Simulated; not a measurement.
**Run report: ZnS, geometry relaxation**

The run: geometry relaxation of ZnS (F-43m, 2 atoms in the cell). Method and program: DFT PBEsol, scalar-relativistic, plane waves, PAW, no spin polarisation.

The structure derives from a Materials Project entry. Figures and captions count atoms from 1; the log counts them from 0 in places.

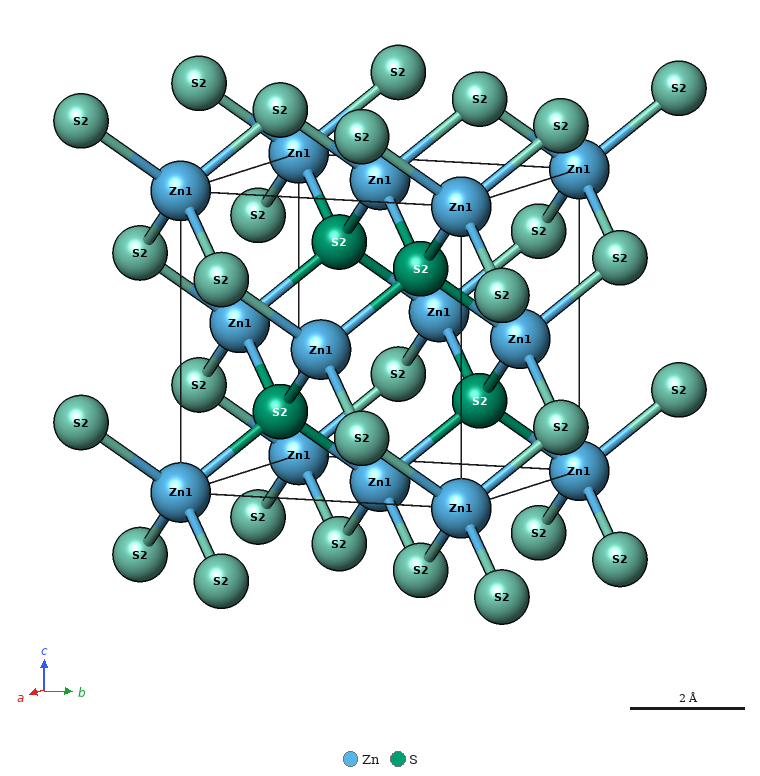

Fig. 1: The starting structure (ball-and-stick view of the cell 4 times as large as that of the calculation, set on its symmetry axes, seen slightly off an axis; neighbours outside the cell are drawn fainter; atoms are numbered from 1 in the order of the input). An atom can appear more than once, as a periodic image. Near neighbours in the periodic cell (some may lie outside the picture): Zn has 4 S at 2.33 Å; S has 4 Zn at 2.33 Å.

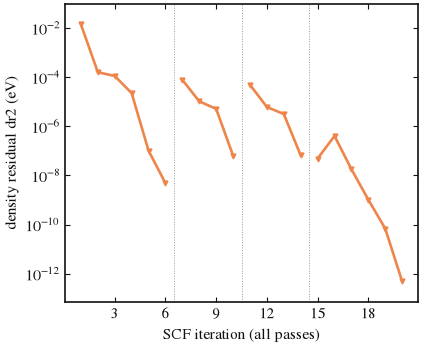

Fig. 2: Convergence of the self-consistent field: density residual dr2 against the SCF iteration. The dotted lines part the SCF passes of the relaxation: geometry steps, rejected trials and re-solves on a re-selected basis. The passes take 6, 4, 4 and 6 iterations.

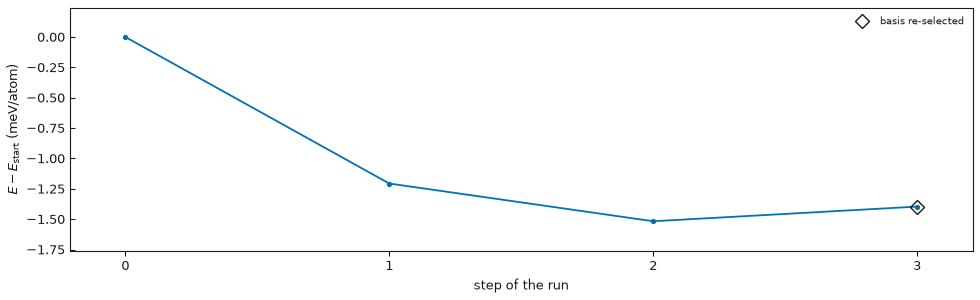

Fig. 3: Progress of the relaxation, step by step (the first geometry is step 0 here and step 1 in the log).

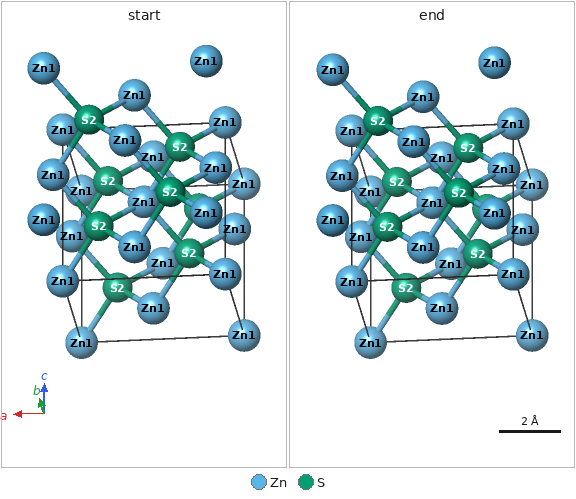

Fig. 4: Before (left) and after (right) the relaxation, at one scale (ball-and-stick view of the cell 4 times as large as that of the calculation, set on its symmetry axes, repeated 1 × 2 × 1, seen at an oblique angle). The atoms keep their places relative to the cell (all moves are under 0.005 Å). Cell: a = b = c 5.387 → 5.356 Å (−0.6 %). Volume −1.7 %. Among the contacts that change: Zn1–S2 2.333 → 2.319 Å. The space group stays F-43m (No. 216). The energy falls by 1.5 meV per atom in 2 geometry steps. All forces vanish by symmetry, so only the cell relaxes. Pressure: −1.31 GPa at the start and 0.02 GPa at the end. A last SCF at the same geometry on a re-selected plane-wave basis shifts the energy by +0.1 meV per atom. (Atoms are counted from 1 in the order of the input.)

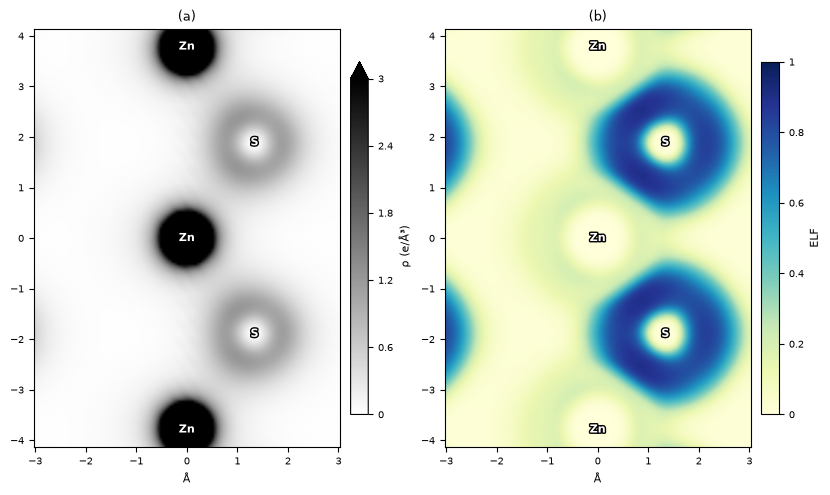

Fig. 5: (a) valence pseudo-density; (b) ELF on the (011) plane of the conventional cell. Atoms in the plane: Zn and S. Zn–S (2.32 Å): ρ is about 0.53 e/Å³ halfway; the ELF is about 0.55 at the midpoint. Away from the nuclei the density in this plane falls to 0.02 e/Å³ at its lowest. The plotted fields are those of the smooth pseudo-waves, so they aren't physical inside the PAW spheres.

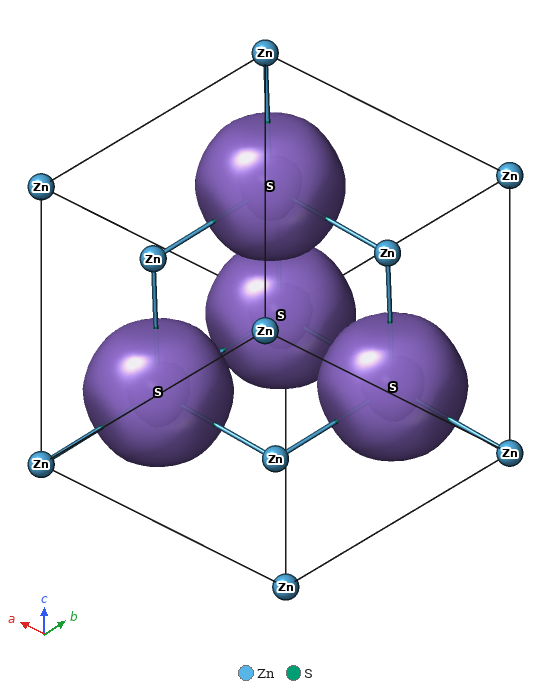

Fig. 6: Isosurface of the electron localisation function at 0.65 (purple), seen at an oblique angle. Core shells and regions of very low density are left out. Sticks mark near contacts. The outline is the cell set on symmetry axes. Along the contacts the grid gives the following. Zn–S (2.32 Å): the ELF is about 0.55 at the midpoint.

These pictures come from the run below.

## Input file
```yaml
crystal:
  lattice:
    - [0.0, 2.6936828773, 2.6936828773]
    - [2.6936828773, 0.0, 2.6936828773]
    - [2.6936828773, 2.6936828773, 0.0]
  atoms:
    - { symbol: Zn, position: [0.0, 0.0, 0.0] }
    - { symbol: S, position: [0.25, 0.25, 0.25] }
basis:
  ecutwfc: 420
kpoints:
  mp_grid: { grid: [8, 8, 8] }
hamiltonian:
  xc: pbesol
scf:
  occupations: { method: gaussian, width: 0.02 }
output:
  forces: true
  stress: true
  eigenvalues: true
  write_density: true
  write_potential: true
  elf: true
  volumetric_format: npy
relax:
  adjacent_minimum: "off"
  f_tol: 0.005
  max_steps: 80
  cell: { stress_tol: 0.05 }
```

Command:
```bash
dft run input.yaml --threads 8 --pin off --max-ram 16384MiB --backend cpu --events-out ev --progress --plain --runs-dir out
```

## Log
```
Engine: dft, aarch64-unknown-linux-gnu
Pseudopotentials: kind: paw
Pseudopotential: Zn, paw, valence charge 12, recommended cutoff 420 eV (normal), Zn.paw
Pseudopotential: S, paw, valence charge 6, recommended cutoff 420 eV (normal), S.paw
Functional definition: PBEsol
  exchange = pbesol_x
  correlation = pbesol_c
Crystal: 2 atoms, lattice volume = 39.090 Å³
Basis set: ecut = 420 eV, 749 PW (Γ), exchange–correlation on 54×54×54 points (8 copies of the dense FFT grid, shifted against one another)
Bands: 13, of which v1, the nominal top of the filled ones, is band 9 counted from 1 (8 counted from 0)
Symmetry: 24 space group operations
Space group: F-43m (ITA 216), of the structure as read, at distance tolerance 3.4e-5 Å
k-points: 29 of 512 (time reversal used)
Non-local potential: Zn, projectors of the file, l = 0: 2, l = 1: 2, l = 2: 3, l = 3: 1
Non-local potential: S, projectors of the file, l = 0: 2, l = 1: 2, l = 2: 2
PAW form: soft (Blöchl's): semilocal exchange-correlation on the pseudo side does not see the compensation charge
PAW frozen core: Zn, regenerated for the run's functional, and the local potential with it (the file was generated under x = pbe(κ = 0.804, μ = 0.2195149727645171), c = pbe(β = 0.06672455060314922))
PAW frozen core: S, regenerated for the run's functional, and the local potential with it (the file was generated under x = pbe(κ = 0.804, μ = 0.2195149727645171), c = pbe(β = 0.06672455060314922))
PAW one-centre angular grid: Zn, 590 points (default); XC on 64 Gauss nodes
PAW one-centre angular grid: S, 110 points (default); XC on 64 Gauss nodes
Initial density: superposition of atomic densities (neutral atoms: chi_scale 0, normalization atom), corrected by the library's trained network
Initial wavefunctions: pseudopotential atomic-orbital guess
Functional: x = pbesol(κ = 0.804, μ = 0.12345679012345678), c = pbesol(β = 0.046)
SCF iter   1: F=—  HF=-4167.441668 eV  |F-HF|=—  |Δ(HF+E_count)|=         —  Δρ=5.49e-3  dr2=1.40e-2  ethr=1.77e-3  ⟨swp⟩=5.9  Hψ=2270  notcnv=0
preconditioner: auto → none  [insulator: Δε(μ)=1.956 eV  Ē_g=12.141 eV  σ=0.020 eV  W_gap=1.00  n_scr=14 (ndim 8)  ℏωp=25.2 eV  f_vac=0.025  D(μ)=0.00/eV (n_scr^D=0)  ε∞_Penn≈5.3]
SCF iter   2: F=—  HF=-4167.437319 eV  |F-HF|=—  |Δ(HF+E_count)|=   4.35e-3  Δρ=8.97e-4  dr2=1.59e-4  ethr=7.78e-5  ⟨swp⟩=3.0  Hψ=986  notcnv=0
SCF iter   3: F=—  HF=-4167.437351 eV  |F-HF|=—  |Δ(HF+E_count)|=   3.18e-5  Δρ=7.24e-4  dr2=1.11e-4  ethr=8.84e-7  ⟨swp⟩=2.0  Hψ=606  notcnv=0
SCF iter   4: F=—  HF=-4167.437365 eV  |F-HF|=—  |Δ(HF+E_count)|=   1.40e-5  Δρ=2.66e-4  dr2=2.24e-5  ethr=6.16e-7  ⟨swp⟩=2.0  Hψ=609  notcnv=0
SCF iter   5: F=—  HF=-4167.437365 eV  |F-HF|=—  |Δ(HF+E_count)|=   2.05e-7  Δρ=2.34e-5  dr2=1.02e-7  ethr=1.24e-7  ⟨swp⟩=2.0  Hψ=609  notcnv=0
SCF iter   6: F=-4167.437365 eV  HF=-4167.437365 eV  |F-HF|=8.66e-10  |Δ(HF+E_count)|=   1.25e-7  Δρ=4.72e-6  dr2=4.84e-9  ethr=5.56e-10  ⟨swp⟩=8.6  Hψ=2660  notcnv=0
SCF 1 converged in 6 iterations: F = -4167.437365 eV  dr2 = 4.84e-9
  greatest PAW one-centre occupation: 0.983 electrons in one spin orbital (limit 2), on the Zn atom at site 0 (counted from 0), in its partial waves of l = 2
relax step   1: F+E_penalty+E_count = -4167.43736514 eV  Δ(F+E_penalty+E_count) = +0.000e0 eV  max|allowed force component| = 2.128e-16 eV/Å  Δτ_max = 0.0000 Å  P = -1.309 GPa  Ω = 39.090 Å³  (6 SCF iters, dr2 threshold 1.00e-7 eV, accepted)
Crystal: 2 atoms, lattice volume = 38.706 Å³
Initial density: handed on by an earlier stage of this run
Initial wavefunctions: those handed on with the density
iter 1 solved again at ethr=4.58e-7 eV; its pass at ethr=3.10e-3 eV (dr2=8.24e-5 eV) is discarded
SCF iter   1: F=—  HF=-4167.439789 eV  |F-HF|=—  |Δ(HF+E_count)|=         —  Δρ=4.96e-4  dr2=7.77e-5  ethr=4.58e-7  ⟨swp⟩=2.0  Hψ=2639  notcnv=0
preconditioner: auto → none  [insulator: Δε(μ)=2.055 eV  Ē_g=12.214 eV  σ=0.020 eV  W_gap=1.00  n_scr=14 (ndim 8)  ℏωp=25.3 eV  f_vac=0.018  D(μ)=0.00/eV (n_scr^D=0)  ε∞_Penn≈5.3]
SCF iter   2: F=—  HF=-4167.439780 eV  |F-HF|=—  |Δ(HF+E_count)|=   8.90e-6  Δρ=1.52e-4  dr2=1.03e-5  ethr=4.32e-7  ⟨swp⟩=2.6  Hψ=598  notcnv=0
SCF iter   3: F=—  HF=-4167.439779 eV  |F-HF|=—  |Δ(HF+E_count)|=   9.17e-7  Δρ=1.62e-4  dr2=5.12e-6  ethr=5.71e-8  ⟨swp⟩=2.0  Hψ=609  notcnv=0
SCF iter   4: F=-4167.439778 eV  HF=-4167.439778 eV  |F-HF|=1.28e-7  |Δ(HF+E_count)|=   1.01e-6  Δρ=1.31e-5  dr2=6.41e-8  ethr=1.11e-9  ⟨swp⟩=6.9  Hψ=2467  notcnv=0
SCF 2 converged in 4 iterations: F = -4167.439778 eV  dr2 = 6.41e-8
relax step   2: F+E_penalty+E_count = -4167.43977803 eV  Δ(F+E_penalty+E_count) = -2.413e-3 eV  max|allowed force component| = 3.238e-17 eV/Å  Δτ_max = 0.0000 Å  P = -0.570 GPa  Ω = 38.706 Å³  energy of the carried Pulay correction = +1.501e-4 eV  (4 SCF iters, dr2 threshold 2.00e-7 eV, accepted)
Crystal: 2 atoms, lattice volume = 38.415 Å³
iter 1 solved again at ethr=2.99e-7 eV; its pass at ethr=3.10e-3 eV (dr2=5.39e-5 eV) is discarded
SCF iter   1: F=—  HF=-4167.440403 eV  |F-HF|=—  |Δ(HF+E_count)|=         —  Δρ=3.86e-4  dr2=4.87e-5  ethr=2.99e-7  ⟨swp⟩=2.0  Hψ=2607  notcnv=0
preconditioner: auto → none  [insulator: Δε(μ)=2.087 eV  Ē_g=12.252 eV  σ=0.020 eV  W_gap=1.00  n_scr=14 (ndim 8)  ℏωp=25.4 eV  f_vac=0.016  D(μ)=0.00/eV (n_scr^D=0)  ε∞_Penn≈5.3]
SCF iter   2: F=—  HF=-4167.440400 eV  |F-HF|=—  |Δ(HF+E_count)|=   3.02e-6  Δρ=1.22e-4  dr2=6.11e-6  ethr=2.70e-7  ⟨swp⟩=3.0  Hψ=638  notcnv=0
SCF iter   3: F=—  HF=-4167.440400 eV  |F-HF|=—  |Δ(HF+E_count)|=   1.45e-7  Δρ=1.27e-4  dr2=3.15e-6  ethr=3.39e-8  ⟨swp⟩=2.0  Hψ=609  notcnv=0
SCF iter   4: F=-4167.440399 eV  HF=-4167.440399 eV  |F-HF|=1.43e-7  |Δ(HF+E_count)|=   5.67e-7  Δρ=1.41e-5  dr2=6.55e-8  ethr=1.11e-9  ⟨swp⟩=6.8  Hψ=2421  notcnv=0
SCF 3 converged in 4 iterations: F = -4167.440399 eV  dr2 = 6.55e-8
relax step   3: F+E_penalty+E_count = -4167.44039905 eV  Δ(F+E_penalty+E_count) = -6.210e-4 eV  max|allowed force component| = 1.018e-16 eV/Å  Δτ_max = 0.0000 Å  P = +0.017 GPa  Ω = 38.415 Å³  energy of the carried Pulay correction = +2.647e-4 eV  (4 SCF iters, dr2 threshold 2.00e-7 eV, accepted)
Initial wavefunctions: pseudopotential atomic-orbital guess (no wavefunctions were taken with the density)
iter 1 solved again at ethr=2.05e-7 eV; its pass at ethr=3.10e-3 eV (dr2=3.69e-5 eV) is discarded
SCF iter   1: F=—  HF=-4167.440152 eV  |F-HF|=—  |Δ(HF+E_count)|=         —  Δρ=1.83e-5  dr2=4.86e-8  ethr=2.05e-7  ⟨swp⟩=3.1  Hψ=3260  notcnv=0
preconditioner: auto → none  [insulator: Δε(μ)=2.086 eV  Ē_g=12.254 eV  σ=0.020 eV  W_gap=1.00  n_scr=14 (ndim 8)  ℏωp=25.4 eV  f_vac=0.018  D(μ)=0.00/eV (n_scr^D=0)  ε∞_Penn≈5.3]
SCF iter   2: F=—  HF=-4167.440158 eV  |F-HF|=—  |Δ(HF+E_count)|=   5.84e-6  Δρ=4.61e-5  dr2=4.04e-7  ethr=2.70e-10  ⟨swp⟩=3.0  Hψ=758  notcnv=0
SCF iter   3: F=—  HF=-4167.440158 eV  |F-HF|=—  |Δ(HF+E_count)|=   4.48e-8  Δρ=7.02e-6  dr2=1.80e-8  ethr=2.70e-10  ⟨swp⟩=2.0  Hψ=632  notcnv=0
SCF iter   4: F=—  HF=-4167.440158 eV  |F-HF|=—  |Δ(HF+E_count)|=   1.76e-8  Δρ=2.15e-6  dr2=1.03e-9  ethr=9.99e-11  ⟨swp⟩=2.0  Hψ=609  notcnv=0
SCF iter   5: F=—  HF=-4167.440158 eV  |F-HF|=—  |Δ(HF+E_count)|=  6.18e-11  Δρ=4.87e-7  dr2=6.91e-11  ethr=5.75e-12  ⟨swp⟩=3.0  Hψ=642  notcnv=0
SCF iter   6: F=-4167.440158 eV  HF=-4167.440158 eV  |F-HF|=2.73e-12  |Δ(HF+E_count)|=  3.55e-11  Δρ=4.35e-8  dr2=4.92e-13  ethr=1.00e-12  ⟨swp⟩=5.2  Hψ=1544  notcnv=0
SCF 4 converged in 6 iterations: F = -4167.440158 eV  dr2 = 4.92e-13
relax step   4: F+E_penalty+E_count = -4167.44015752 eV  Δ(F+E_penalty+E_count) = +2.415e-4 eV  max|allowed force component| = 6.245e-17 eV/Å  Δτ_max = 0.0000 Å  P = +0.015 GPa  Ω = 38.415 Å³  stress off target by 1.55e-2 GPa  SCF on the basis re-selected at this cell (its energy is not comparable with the rows above)  (6 SCF iters)
basis re-selected at this cell: Δ(F+E_penalty+E_count) = +2.415e-4 eV, ΔP = -0.002 GPa vs the last step (what re-selecting the basis moved, of the pressure what is left beyond the Pulay correction that the steps carried, after the strain that the cell walked since its last selection, with what the two solves' SCF thresholds leave and, on support functions, any second-order correction that the steps lacked; it is no measure of the basis error at this ecutwfc). This SCF's stress stands 1.55e-2 GPa from its target on what of the cell is left free (relax.cell.stress_tol is 5.00e-2 GPa) and its largest allowed force component is 6.25e-17 eV/Å (relax.f_tol is 5.00e-3 eV/Å): within both
SCF converged after 6 iterations
Free energy (F): -4167.440158 eV
Harris-Foulkes:  -4167.440158 eV  (|F-HF|=2.73e-12)
Internal energy: -4167.440158 eV  (E = F + TS)
E sigma→0 (E₀):  -4167.440158 eV
Fermi energy:    7.082291 eV
--- Per-component energies (eV) ---
  E_band       = 7.333608
  E_kinetic    = 238.647736
  E_local      = -2024.225969  (includes V_loc(G=0)·N_el)
  E_nonlocal   = 643.840400
  E_hartree    = 845.151458
  E_xc         = -232.138019
  E_vxc        = -140.346210  (∫ρ·V_xc dr)
  E_paw        = -2374.998023  (= ΣΔE_a)
  E_vpaw       = -400.884891  (= ΣTr[D̂ρ^β])
  E_aug_tail   = -0.000370  (compensation charges beyond the density's cutoff)
  E_ewald      = -1264.576676
  E_core_change = 0.859304  (= ΣΔE_core)
  E_smearing   = -0.000000  (= −TS)
  E_closure    = 0.000000  (closes the sum)
  Σ components = -4167.440158   (vs F -4167.440158, Δ=0.00e0)
--- Forces (eV/Å), atoms counted from 1 ---
  atom   1  Zn     0.00000000    -0.00000000    -0.00000000
  atom   2  S     -0.00000000     0.00000000     0.00000000
  max |Σ_I F_I| component: 3.70e-17 eV/Å
--- Stress (GPa, compression-positive) ---
        0.015472      -0.000000      -0.000000
       -0.000000       0.015472       0.000000
       -0.000000       0.000000       0.015472
  P = ⅓ Tr σ = 0.0155 GPa (0.155 kbar)
--- Band table (eV; the first three rows and the last of 29) ---
  k-point 0: bands = ["-7.3064", "-0.4461", "-0.4461", "-0.4461", "0.0854", "0.0854", "6.0391", "6.0391", "6.0391", "8.1253", "12.2908", "12.2908", "12.2908"]
  k-point 1: bands = ["-7.1822", "-0.4489", "-0.4238", "-0.4238", "0.0834", "0.0834", "4.8793", "5.8820", "5.8820", "8.9616", "12.2068", "12.5542", "12.5542"]
  k-point 2: bands = ["-6.8562", "-0.4112", "-0.3751", "-0.3751", "0.0866", "0.0866", "3.1011", "5.5418", "5.5418", "9.4706", "12.8955", "12.9313", "12.9313"]
  k-point 28: bands = ["-5.9673", "-0.3192", "-0.1462", "0.0128", "0.0445", "0.5170", "1.2725", "3.1055", "3.1774", "11.5812", "12.1311", "13.8198", "14.0610"]
--- Relaxed structure (3 steps of the walk, 3 accepted, 1 SCFs on fresh bases) ---
  F+E_penalty+E_count = -4167.44015752 eV   max|allowed force component| = 6.245e-17 eV/Å   (the final SCF, on the basis selected at the relaxed cell)
  cell:  # Å, volume = 38.4148 Å³
    - [8.025210951810553e-34, 2.6780747398523976, 2.6780747398523976]
    - [2.6780747398523976, 2.0763641034049526e-33, 2.6780747398523976]
    - [2.6780747398523976, 2.6780747398523976, 1.936241372500324e-33]
  atoms:
    - { symbol: Zn, position: [-9.830977862497363e-35, 1.9364047304919046e-34, 3.3067834628400215e-34] }
    - { symbol: S, position: [0.25, 0.25, 0.25] }
```

## Trajectory as extended XYZ (Å, eV, eV/Å), 4 frames, from step=1 to step=4
```
2
Lattice="0.0000 2.6937 2.6937 2.6937 0.0000 2.6937 2.6937 2.6937 0.0000" Properties=species:S:1:pos:R:3:forces:R:3 step=1 energy=-4167.43736 pressure_GPa=-1.31
Zn    0.0000    0.0000    0.0000    0.0000   0.0000   0.0000
S     1.3468    1.3468    1.3468    0.0000   0.0000   0.0000
2
Lattice="0.0000 2.6848 2.6848 2.6848 0.0000 2.6848 2.6848 2.6848 0.0000" Properties=species:S:1:pos:R:3:forces:R:3 step=2 energy=-4167.43978 pressure_GPa=-0.57
Zn    0.0000    0.0000    0.0000    0.0000   0.0000   0.0000
S     1.3424    1.3424    1.3424    0.0000   0.0000   0.0000
2
Lattice="0.0000 2.6781 2.6781 2.6781 0.0000 2.6781 2.6781 2.6781 0.0000" Properties=species:S:1:pos:R:3:forces:R:3 step=3 energy=-4167.44040 pressure_GPa=0.02
Zn    0.0000    0.0000    0.0000    0.0000   0.0000   0.0000
S     1.3390    1.3390    1.3390    0.0000   0.0000   0.0000
2
Lattice="0.0000 2.6781 2.6781 2.6781 0.0000 2.6781 2.6781 2.6781 0.0000" Properties=species:S:1:pos:R:3:forces:R:3 step=4 energy=-4167.44016 pressure_GPa=0.02
Zn    0.0000    0.0000    0.0000    0.0000   0.0000   0.0000
S     1.3390    1.3390    1.3390    0.0000   0.0000   0.0000
```

## Key numbers

```csv
quantity,value
outcome,converged
space group (tolerance 0.01 Å),F-43m (216)
electrons treated,18
free energy,−4167.4402 eV
Fermi energy,7.082 eV
gap on the k-point mesh,2.09 eV
pressure,0.02 GPa
final volume,38.41 Å³
largest force (length of the vector) at the end,under 0.001 eV/Å
final cell,"a = 3.787 Å, b = 3.787 Å, c = 3.787 Å, α = 60.00°, β = 60.00°, γ = 60.00°"
hardware,"8 threads of Arm Neoverse V2, 24 GiB of memory available, shared host"
wall time,1.3 s (CPU time 7.3 s)
peak memory,0.38 GiB
```
